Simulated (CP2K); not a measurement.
# Bi2Se3: 6 runs along one coordinate

System: Bi2Se3 (5 atoms in the cell).
Method: Kohn-Sham DFT of a periodic cell, PBEsol, GTH-PBE with UZH-TZVP basis, no spin polarisation (CP2K 2026.2).

The 6 runs differ only in the geometry, by an even scaling of the cell at fixed fractional positions. The structure derives from an entry of the Crystallography Open Database.

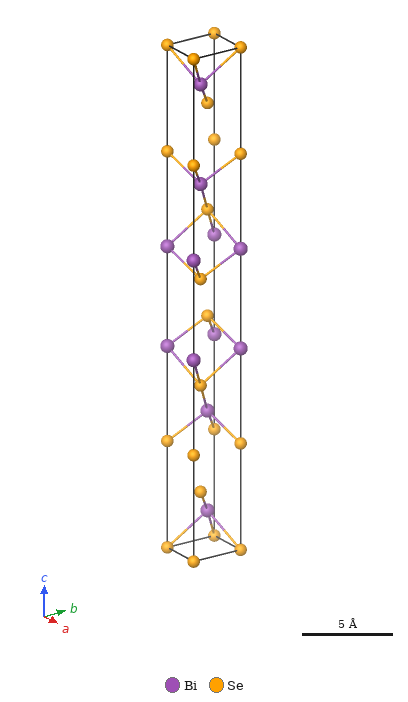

Figure 1. The structure of run 4 (ball-and-stick view of the cell 3 times as large as that of the calculation, set on its symmetry axes, seen slightly off an axis).

## Input of run 4
```
&GLOBAL
  PROJECT bi2se3_eos
  RUN_TYPE ENERGY_FORCE
  PRINT_LEVEL LOW
&END GLOBAL
&FORCE_EVAL
  METHOD QS
  STRESS_TENSOR ANALYTICAL
  &DFT
    BASIS_SET_FILE_NAME BASIS_MOLOPT_UZH
    POTENTIAL_FILE_NAME POTENTIAL_UZH
    WFN_RESTART_FILE_NAME previous-RESTART.kp
    &MGRID
      CUTOFF 450
      REL_CUTOFF 60
      NGRIDS 5
    &END MGRID
    &QS
      METHOD GPW
      EPS_DEFAULT 1.0E-10
    &END QS
    &KPOINTS
      SCHEME MONKHORST-PACK 8 8 8
      GAMMA_CENTERED T
      SYMMETRY T
      SYMMETRY_BACKEND SPGLIB
    &END KPOINTS
    &SCF
      SCF_GUESS RESTART
      EPS_SCF 1.0E-6
      MAX_SCF 100
      ADDED_MOS 16
      CHOLESKY OFF
      EPS_EIGVAL 1.0E-7
      &DIAGONALIZATION ON
        ALGORITHM STANDARD
      &END DIAGONALIZATION
      &MIXING ON
        METHOD BROYDEN_MIXING
        ALPHA 0.4
        BETA 1.5
        NBUFFER 8
      &END MIXING
      &SMEAR ON
        METHOD FERMI_DIRAC
        ELECTRONIC_TEMPERATURE [K] 580.226
      &END SMEAR
    &END SCF
    &XC
      &XC_FUNCTIONAL
        &GGA_X_PBE_SOL
        &END GGA_X_PBE_SOL
        &GGA_C_PBE_SOL
        &END GGA_C_PBE_SOL
      &END XC_FUNCTIONAL
    &END XC
    &PRINT
      &KPOINTS ON
      &END KPOINTS
      &MULLIKEN ON
      &END MULLIKEN
      &MO ON
        ENERGIES T
        OCCUPATION_NUMBERS T
        &EACH
          QS_SCF 0
        &END EACH
        ADD_LAST NUMERIC
      &END MO
    &END PRINT
  &END DFT
  &SUBSYS
    &CELL
      A 9.9056416807 0.0000000000 0.0000000000
      B 9.0277302480 4.0769870830 0.0000000000
      C 9.0277302480 1.9439717209 3.5836849225
      PERIODIC XYZ
    &END CELL
    &COORD
      SCALED
      Bi  0.5992000000 0.5992000000 0.5992000000
      Bi  0.4008000000 0.4008000000 0.4008000000
      Se  0.7883000000 0.7883000000 0.7883000000
      Se  0.2117000000 0.2117000000 0.2117000000
      Se  0.0000000000 0.0000000000 0.0000000000
    &END COORD
    &KIND Bi
      BASIS_SET TZVP-MOLOPT-PBE-GTH-q5
      POTENTIAL GTH-PBE-q5
    &END KIND
    &KIND Se
      BASIS_SET TZVP-MOLOPT-PBE-GTH-q6
      POTENTIAL GTH-PBE-q6
    &END KIND
    &PRINT
      &ATOMIC_COORDINATES ON
      &END ATOMIC_COORDINATES
      &CELL ON
      &END CELL
      &SYMMETRY ON
      &END SYMMETRY
    &END PRINT
  &END SUBSYS
  &PRINT
    &FORCES ON
    &END FORCES
    &STRESS_TENSOR ON
    &END STRESS_TENSOR
  &END PRINT
&END FORCE_EVAL
```

Command:
```bash
OMP_NUM_THREADS=1 mpirun -n 4 cp2k.psmp -i bi2se3_eos.inp -o bi2se3_eos.out
```

Lattice vectors (Å) and fractional positions of run 4:
```
   9.905642    0.000000    0.000000
   9.027730    4.076987    0.000000
   9.027730    1.943972    3.583685
Bi  0.599200  0.599200  0.599200
Bi  0.400800  0.400800  0.400800
Se  0.788300  0.788300  0.788300
Se  0.211700  0.211700  0.211700
Se  0.000000  0.000000  0.000000
```

Run 2 differs from it as follows:
```diff
-      A 9.9056416807 0.0000000000 0.0000000000
-      B 9.0277302480 4.0769870830 0.0000000000
-      C 9.0277302480 1.9439717209 3.5836849225
+      A 9.7074754563 0.0000000000 0.0000000000
+      B 8.8471269841 3.9954253666 0.0000000000
+      C 8.8471269841 1.9050818086 3.5119919082
```

## Results, with one run withheld

| run | volume per atom (Å³) | free energy per atom, from the lowest run given (meV) | pressure (GPa) | gap on the mesh (eV) |
| --- | --- | --- | --- | --- |
| 1 | 26.675 | 46.06 | 6.56 | 0.06 |
| 2 | 27.243 | ? | ? | ? |
| 3 | 27.810 | 12.12 | 3.14 | 0.10 |
| 4 | 28.946 | 0.00 | 0.38 | 0.13 |
| 5 | 29.513 | 0.78 | −0.80 | 0.14 |
| 6 | 30.081 | 5.51 | −1.85 | 0.16 |

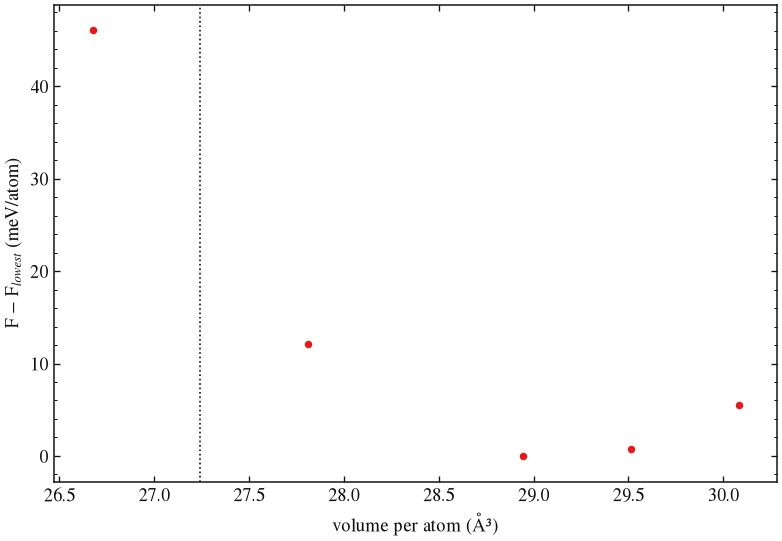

Figure 2. Free energy per atom of the runs given; the dotted line marks run 2.

Estimate the energy of run 2 from the others.

A cubic polynomial in V^(−2/3) (the Birch–Murnaghan form), fitted to the 5 runs given, misses them by under 0.01 meV per atom. With x = V^(−2/3) − 0.10703 Å⁻², it reads F = 1.9562 + 3129.8 x + 1.1365e+06 x² + 2.4798e+06 x³ (meV per atom). At run 2 it gives 26.05 meV per atom, and the run itself gives 26.06. The slope of the fit gives a pressure −dF/dV of 4.76 GPa there, and the run prints 4.76 GPa. The fit has its minimum at 29.122 Å³ per atom, where V d²F/dV² gives 61.5 GPa. Cell shape and fractional positions are held, so this is the stiffness under even scaling; the relaxed bulk modulus wasn't computed and can be far lower in a crystal of layers, chains or molecules like this one. The gap on the mesh goes, without turning, from 0.06 eV in run 1 to 0.16 eV in run 6; run 2 has 0.08 eV. These are gaps of this functional on this mesh, which can miss the band edges; they aren't the measured gap.

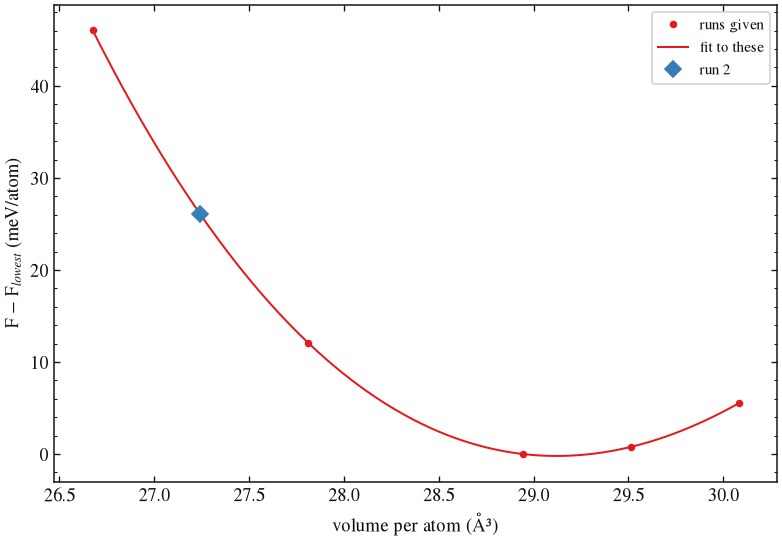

Figure 3. The fit and the withheld run.

## Some lines of the output (run 2)
```
[...]
 CELL| Volume [angstrom^3]:                                           136.214340
 CELL_REF| Volume [angstrom^3]:                                       136.214340
                        Smear method:                                FERMI_DIRAC
  Step     Update method      Time    Convergence         Total energy    Change
  Fermi energy:                                                 0.18564124277413
  Total energy:                                               -39.23853238396179
  Total energy (extrapolated to T->0):                        -39.23852549640532
 MO| E(Fermi):            0.185641 a.u.          5.051555 eV
```

Notes: Spin–orbit coupling is left out, which matters for Bi.

Cost: 6 timed runs behind this (PBEsol single point; inputs of 5 atoms) took 2.4 to 3.6 min of wall time each (median 2.9 min), on 4 MPI ranks of AMD EPYC 7R43 (Zen 3). The hosts were shared with other jobs.
